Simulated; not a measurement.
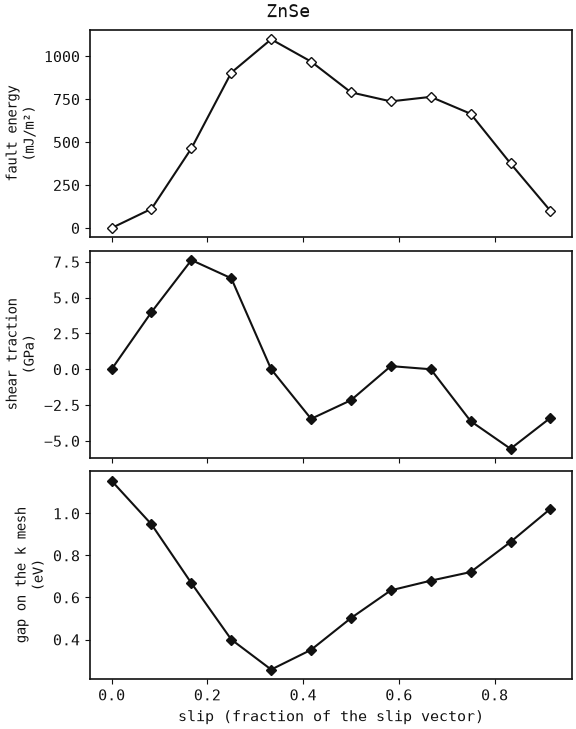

Computed with an electronic-structure code: rigid slide of a crystal across a plane by tilting cell vector c, one fault a cell, unrelaxed, by plane-wave density functional theory with PAW datasets, free energies less that of the undisturbed cell; scalar-relativistic. Level: PBE, no spin polarisation.

```
          setting                                       value
      wave cutoff                                      420 eV
           k mesh                                       8×8×3
      occupations                                    Gaussian
   smearing width                                     0.05 eV
          k shift                      (0, 0, 0) (mesh steps)
            start                                     relaxed
height of the cut               0 (fraction of cell vector c)
      slip vector  (1, 1) (multiples of cell vectors a and b)
```

Structure:
```xyz
6
Lattice="2.8659 -2.8659 0.0000 2.8659 0.0000 -2.8659 5.7318 5.7318 5.7318" Properties=species:S:1:pos:R:3 pbc="T T T"
Zn    7.4038    1.6720    4.5379
Zn    4.5379    1.6720    1.6720
Zn    4.5379   -1.1939   -1.1939
Se    8.8368    3.1049    3.1049
Se    5.9709    0.2390    3.1049
Se    3.1049    0.2390    0.2390
```

Fault energy, shear traction and gap on the k mesh against slip for ZnSe, space group F-43m (No. 216).

The highest fault energy among the points, a lower bound to the barrier to rigid slip along this vector, is 1100 mJ/m² at slip 0.333; a local minimum of 737 mJ/m² at slip 0.583 lies on this line, which needn't make it a metastable fault. The shear traction goes from 0.00 GPa at slip 0.0000 to −3.39 GPa at 0.9167, not monotonically, with a high of 7.62 GPa at 0.1667 and a low of −5.55 GPa at 0.8333. The gap on the k mesh stays open and runs from 1.155 eV at slip 0.0000 to 1.022 eV at 0.9167, with its least value, 0.257 eV, at 0.3333. The spacing at cut is 2.48 Å.

Caveats: odd k mesh can miss points on the zone edge.

Run times: 12 of the runs behind this (PBE single point; inputs of 6 atoms) took 5 to 15 s of wall time each (median 11 s), on 2 threads of Intel Xeon 6975P-C (Granite Rapids). Launch command: `dft run input.yaml --threads 2 --pin off --max-ram 5120MiB --backend cpu --events-out ev --progress --plain --runs-dir out`. The hosts were shared, and the program was a development build.
